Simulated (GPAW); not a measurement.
# AgBr (Fm-3m) in GPAW: a series of runs

One crystal, AgBr, is run at these levels: PBE+D3(BJ), PBEsol+D3, PBE; tasks: equation of state.

All numbers are computed with GPAW 26.7.0; they aren't measurements. Logs are shortened: lines on timing, memory, paths and dates and some standing lists are left out, and cuts for length are marked. The log counts tension as positive stress, the text compression.

## Step 1: The structure

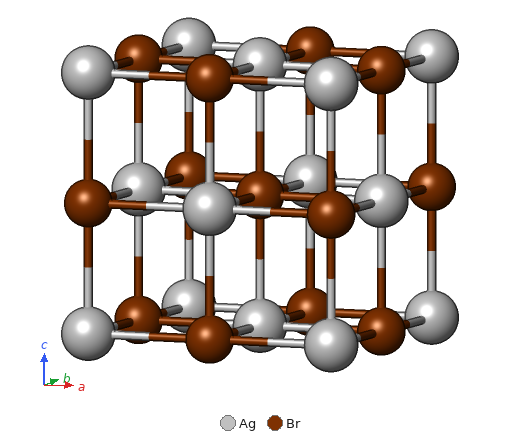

The structure, seen slightly off an axis (silver light grey, bromine brown).

## Step 2: Equation of state, PBE+D3(BJ)

Input file run.py:

```python
from ase import Atoms
from ase.calculators.mixing import SumCalculator
from ase.eos import EquationOfState
from ase.io import Trajectory
from ase.units import GPa
from dftd3.ase import DFTD3
from gpaw import GPAW, PW

atoms = Atoms(['Ag', 'Br'],
              cell=[[0.0, 2.87015, 2.87015],
                    [2.87015, 0.0, 2.87015],
                    [2.87015, 2.87015, 0.0]],
              scaled_positions=[[0.0, 0.0, 0.0],
                                [0.5, 0.5, 0.5]],
              pbc=True)

traj = Trajectory('eos.traj', 'w')
volumes, energies = [], []
for x in [0.94, 0.96, 0.98, 1.0, 1.02, 1.04, 1.06]:
    a = atoms.copy()
    a.set_cell(atoms.cell * x**(1 / 3), scale_atoms=True)
    calc = GPAW(mode=PW(600),
                xc='PBE',
                kpts={'size': (7, 7, 7), 'gamma': True},
                occupations={'name': 'fermi-dirac', 'width': 0.05},
                nbands=23,
                convergence={'density': 1e-05, 'energy': 1e-05},
                maxiter=150,
                txt=f'eos-{x:.2f}.txt')
    a.calc = SumCalculator([calc, DFTD3(method='pbe', damping='d3bj')])
    energies.append(a.get_potential_energy())
    volumes.append(a.get_volume())
    p = -a.get_stress()[:3].mean() / GPa
    calc.write(f'eos-{x:.2f}.gpw')
    traj.write(a)
    print(f'{x:.2f} {volumes[-1]:10.4f} A^3 {energies[-1]:14.6f} eV {p:9.3f} GPa', flush=True)

v0, e0, B = EquationOfState(volumes, energies, eos='birchmurnaghan').fit()
print(f'V0 = {v0:.4f} A^3, E0 = {e0:.6f} eV, B0 = {B / GPa:.2f} GPa')
```

Potentials or basis: GPAW PAW data sets (gpaw-data 1.2.1), pw.

Started as:

```bash
$ OMP_NUM_THREADS=1 python run.py
```

Output:

```text
__  _  _
 | _ |_)|_||  |
 |__||  | ||/\| - 26.7.0

Input parameters:
  mode=PW(ecut=600.0),
  convergence={'density': 1e-05, 'energy': 1e-05},
  kpts=MonkhorstPack(size=(7, 7, 7), gamma=True),
  maxiter=150,
  nbands=23,
  occupations=Occupations(name='fermi-dirac', width=0.05),
  xc=XC(name='PBE')

Diagonalizing LCAO Hamiltonian
Converting LCAO to pw mode

                Br

       Ag

Atoms  # Å, Bohr magnetons
|   | symbol |        x |        y |        z |    initial magnetic moments |
|---|--------|----------|----------|----------|-----------------------------|
| 0 |     Ag | 0.000000 | 0.000000 | 0.000000 | ( 0.0000,  0.0000,  0.0000) |
| 1 |     Br | 2.811559 | 2.811559 | 2.811559 | ( 0.0000,  0.0000,  0.0000) |

Unit cell  # Å
| periodic |        x |        y |        z |  lengths |    angles |
|----------|----------|----------|----------|----------|-----------|
|      yes | 0.000000 | 2.811559 | 2.811559 | 3.976145 | 60.000000 |
|      yes | 2.811559 | 0.000000 | 2.811559 | 3.976145 | 60.000000 |
|      yes | 2.811559 | 2.811559 | 0.000000 | 3.976145 | 60.000000 |

Number of symmetries: 48
Symmetry operations  # r_c * U_cc + t_c -> r_c
|    | kind |            matrix            |
|----|------|------------------------------|
|  0 |  σ   |  1, 0, 0,  1, 0,-1,  1,-1, 0 |
|  1 |  C2  |  1, 0, 0,  1,-1, 0,  1, 0,-1 |
|  2 |  E   |  1, 0, 0,  0, 1, 0,  0, 0, 1 |
|  3 |  σ   |  1, 0, 0,  0, 0, 1,  0, 1, 0 |
|  4 |  C4  |  1, 0,-1,  1, 0, 0,  1,-1, 0 |
|  5 |  S6  |  1, 0,-1,  1,-1, 0,  1, 0, 0 |
|  6 |  σ   |  1, 0,-1,  0, 1,-1,  0, 0,-1 |
|  7 |  C3  |  1, 0,-1,  0, 0,-1,  0, 1,-1 |
|  8 |  S6  |  1,-1, 0,  1, 0, 0,  1, 0,-1 |
|  9 |  C4  |  1,-1, 0,  1, 0,-1,  1, 0, 0 |
| 10 |  C3  |  1,-1, 0,  0,-1, 1,  0,-1, 0 |
| 11 |  σ   |  1,-1, 0,  0,-1, 0,  0,-1, 1 |
| 12 |  σ   |  0, 1, 0,  1, 0, 0,  0, 0, 1 |
| 13 |  C4  |  0, 1, 0,  0, 1,-1, -1, 1, 0 |
| 14 |  C3  |  0, 1, 0,  0, 0, 1,  1, 0, 0 |
| 15 |  S6  |  0, 1, 0, -1, 1, 0,  0, 1,-1 |
| 16 |  C2  |  0, 1,-1,  1, 0,-1,  0, 0,-1 |
| 17 |  σ   |  0, 1,-1,  0, 1, 0, -1, 1, 0 |
| 18 |  S4  |  0, 1,-1,  0, 0,-1,  1, 0,-1 |
| 19 |  C4  |  0, 1,-1, -1, 1, 0,  0, 1, 0 |
| 20 |  C3  |  0, 0, 1,  1, 0, 0,  0, 1, 0 |
| 21 |  σ   |  0, 0, 1,  0, 1, 0,  1, 0, 0 |
| 22 |  S6  |  0, 0, 1,  0,-1, 1, -1, 0, 1 |
| 23 |  C4  |  0, 0, 1, -1, 0, 1,  0,-1, 1 |
| 24 |  S4  |  0, 0,-1,  1, 0,-1,  0, 1,-1 |
| 25 |  C3  |  0, 0,-1,  0, 1,-1,  1, 0,-1 |
| 26 |  C2  |  0, 0,-1,  0,-1, 0, -1, 0, 0 |
| 27 |  S6  |  0, 0,-1, -1, 0, 0,  0,-1, 0 |
| 28 |  S4  |  0,-1, 1,  1,-1, 0,  0,-1, 0 |
| 29 |  C4  |  0,-1, 1,  0, 0, 1, -1, 0, 1 |
| 30 |  C2  |  0,-1, 1,  0,-1, 0,  1,-1, 0 |
| 31 |  σ   |  0,-1, 1, -1, 0, 1,  0, 0, 1 |
| 32 |  C3  |  0,-1, 0,  1,-1, 0,  0,-1, 1 |
| 33 |  S6  |  0,-1, 0,  0, 0,-1, -1, 0, 0 |
| 34 |  S4  |  0,-1, 0,  0,-1, 1,  1,-1, 0 |
| 35 |  C2  |  0,-1, 0, -1, 0, 0,  0, 0,-1 |
| 36 |  C2  | -1, 1, 0,  0, 1, 0,  0, 1,-1 |
| 37 |  S6  | -1, 1, 0,  0, 1,-1,  0, 1, 0 |
| 38 |  S4  | -1, 1, 0, -1, 0, 1, -1, 0, 0 |
| 39 |  C3  | -1, 1, 0, -1, 0, 0, -1, 0, 1 |
| 40 |  S6  | -1, 0, 1,  0, 0, 1,  0,-1, 1 |
| 41 |  C2  | -1, 0, 1,  0,-1, 1,  0, 0, 1 |
| 42 |  C3  | -1, 0, 1, -1, 1, 0, -1, 0, 0 |
| 43 |  S4  | -1, 0, 1, -1, 0, 0, -1, 1, 0 |
| 44 |  C2  | -1, 0, 0,  0, 0,-1,  0,-1, 0 |
| 45 |  i   | -1, 0, 0,  0,-1, 0,  0, 0,-1 |
| 46 |  σ   | -1, 0, 0, -1, 1, 0, -1, 0, 1 |
| 47 |  C2  | -1, 0, 0, -1, 0, 1, -1, 1, 0 |

BZ-sampling:
  Number of BZ points: 343
  Number of IBZ points: 20

  Monkhorst-Pack size: [7, 7, 7]
  Monkhorst-Pack shift: [0, 0, 0]

K-points  # in reciprocal-cell coordinates
|     |                                coordinates |     weight |
|-----|--------------------------------------------|------------|
|   0 | (  0.00000000,   0.00000000,   0.00000000) | 0.00291545 |
|   1 | (  0.14285714,   0.14285714,   0.00000000) | 0.01749271 |
|   2 | (  0.14285714,   0.14285714,   0.14285714) | 0.02332362 |
|   3 | (  0.28571429,   0.14285714,   0.14285714) | 0.03498542 |
|   4 | (  0.28571429,   0.28571429,   0.00000000) | 0.01749271 |
|   5 | (  0.28571429,   0.28571429,   0.14285714) | 0.06997085 |
|   6 | (  0.28571429,   0.28571429,   0.28571429) | 0.02332362 |
|   7 | (  0.42857143,  -0.28571429,  -0.28571429) | 0.03498542 |
|   8 | (  0.42857143,   0.28571429,  -0.42857143) | 0.13994169 |
|   9 | (  0.42857143,   0.28571429,  -0.28571429) | 0.06997085 |
| ... |                                            |            |
|  19 | (  0.42857143,   0.42857143,   0.42857143) | 0.02332362 |

Plane wave coefficients: 1498
Cutoff: 600.0 eV

Spin-components: 1 (collinear spins)
Bands:           23
Projectors:      11
Spin-degeneracy: 2
Datatype:        complex128

Parallelization:
  kpt:    1
  domain: 1
  band:   1

Density:
  Valence electrons: 24.0
  Components: 1
  Grid points: [24 24 24]
  Charge: 0.0  # |e|

Potential:
  Grid points: [24 24 24]

species:
  Ag:
    name:    Silver
    Z:       47.0
    valence: 17
    core:    30
    charge:  0.0  # [|e|]
    compensation charges:
      type: gauss
      rc: 0.40  # [Å]
      lmax: 2
    cutoffs:
      filter: 2.35  # [Å]
      core: 2.19  # [Å]
    projectors
    | kind |    occ | energy [eV] | rcut [Å] |
    |------|--------|-------------|----------|
    |   5s |  1.000 |      -4.401 |    1.286 |
    |   4p |  6.000 |     -58.577 |    1.328 |
    |   5p |  0.000 |      -0.738 |    1.328 |
    |   4d | 10.000 |      -7.446 |    1.180 |
    |    s |        |      22.811 |    1.286 |
    |    d |        |      19.766 |    1.180 |

    Using partial waves for Ag as LCAO basis

  Br:
    name:    Bromine
    Z:       35.0
    valence: 7
    core:    28
    charge:  0.0  # [|e|]
    compensation charges:
      type: gauss
      rc: 0.35  # [Å]
      lmax: 2
    cutoffs:
      filter: 1.98  # [Å]
      core: 2.38  # [Å]
    projectors
    | kind |    occ | energy [eV] | rcut [Å] |
    |------|--------|-------------|----------|
    |   4s |  2.000 |     -20.121 |    1.111 |
    |   4p |  5.000 |      -7.861 |    1.111 |
    |    s |        |       7.091 |    1.111 |
    |    p |        |      19.351 |    1.111 |
    |    d |        |       0.000 |    1.111 |

    Using partial waves for Br as LCAO basis

Reference energy: -215500.074083  # eV

eigensolver:
  PPCG
  Converge bands: occupied
  niter=2

density mixing:
  MSR1-Mixer
  Pratt-step length: 0.05
  Maximum mixing coefficient: 0.75
  Old densities: 10
  SVD Regularization: 0.005
  Good broyden scale: 1.0
  Trust region scale: 1.0
  Backstep threshold: 4.0
  History deletion threshold: 6.0
  Fourier metric: weight=20.0, sigma=0.015

occupation numbers:
  Fermi-Dirac:
    width: 0.0500  # eV

poisson solver:
  ecut: 4800.0  # eV

xc functional:
  name: PBE with 2 nearest neighbor stencil

convergence criteria:
- Maximum integral of absolute [dens]ity change: 1e-05 electrons / valence electron
- Maximum [total energy] change in last 3 cyles: 1e-05 eV / valence electron
- Maximum integral of absolute [eigenst]ate change: 4e-08 eV^2 / valence electron
maximum number of iterations: 150

SCF iterations
|iter     | |      energy | eigst |  dens |
|---------|-|-------------|-------|-------|
|iter:   1| |   -5.105025 | -0.75 |       |
|iter:   2| |   -5.082385 | -3.10 | -1.62 |
|iter:   3| |   -5.007957 | -2.67 | -1.66 |
|iter:   4| |   -5.007565 | -3.99 | -2.11 |
|iter:   5| |   -5.007613 | -4.51 | -2.51 |
|iter:   6| |   -5.007649c| -5.81 | -3.17 |
|iter:   7| |   -5.007653c| -7.04 | -3.78 |
|iter:   8| |   -5.007653c| -7.79c| -4.95 |
|iter:   9| |   -5.007653c| -8.71c| -5.49c|

Converged in 9 steps
Energy contributions relative to reference atoms: (reference = -215500.074083)

Energy contributions:
  Kinetic:          16.022750
  Coulomb:         -14.636194
  Zero:              0.021630
  External:          0.000000
  Xc:               -6.415830
  Entropy:          -0.000019
  Spinorbit:         0.000000
  ----------------------------
  Free energy:      -5.007662
  Extrapolated:     -5.007653

dipole moment: (-17.192794, -17.192794, -17.192794)  # |e|*Ang

Fermi level: 5.371
Eigenvalues  # (at kpt = [0.000, 0.000, 0.000])
| band index |      eig [eV] | occ [0-2] |
|------------|---------------|-----------|
|          0 |       -48.881 |     2.000 |
|        ... |               |           |
|          4 |         1.912 |     2.000 |
|          5 |         1.912 |     2.000 |
|          6 |         1.912 |     2.000 |
|          7 |         1.916 |     2.000 |
|          8 |         1.916 |     2.000 |
|          9 |         2.804 |     2.000 |
[... 8 lines left out ...]
|         18 |        17.111 |     0.000 |
|         19 |        17.111 |     0.000 |
|        ... |               |           |
|         22 |        23.150 |     0.000 |

Gap: 0.735 eV
Transition (v -> c):
  (s=0, k=19, n=11, [0.43, 0.43, 0.43]) -> (s=0, k=0, n=12, [0.00, 0.00, 0.00])
Direct/indirect transitions are different
Direct gap: 2.845 eV
Transition at: (s=0, k=0, n=11, [0.00, 0.00, 0.00])

Stress tensor  # eV/Ang^3
|         x |         y |         z |
|-----------|-----------|-----------|
| -0.038994 | -0.000000 |  0.000000 |
| -0.000000 | -0.038994 |  0.000000 |
|  0.000000 |  0.000000 | -0.038994 |

# Writing to eos-0.94.gpw (mode='')
```

Wall time 79 s (1 thread of Arm Neoverse V2, shared host); peak memory 0.28 GiB.

Results:

- Equilibrium volume: 23.62 Å³/atom
- Bulk modulus: 47 GPa
- Pressure derivative of the bulk modulus: 5.3

Energy against volume, from the lowest point:
| volume (Å³/atom) | energy (meV/atom) |
| --- | --- |
| 22.225 | 13.85 |
| 22.698 | 5.81 |
| 23.171 | 1.33 |
| 23.644 | 0.00 |
| 24.116 | 1.45 |
| 24.589 | 5.33 |
| 25.062 | 11.36 |

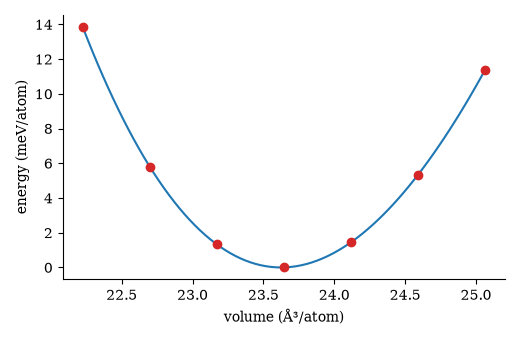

The points and the Birch-Murnaghan fit.

Zero-point motion and thermal expansion aren't in these numbers.

(Continued in part 2 of 2.)
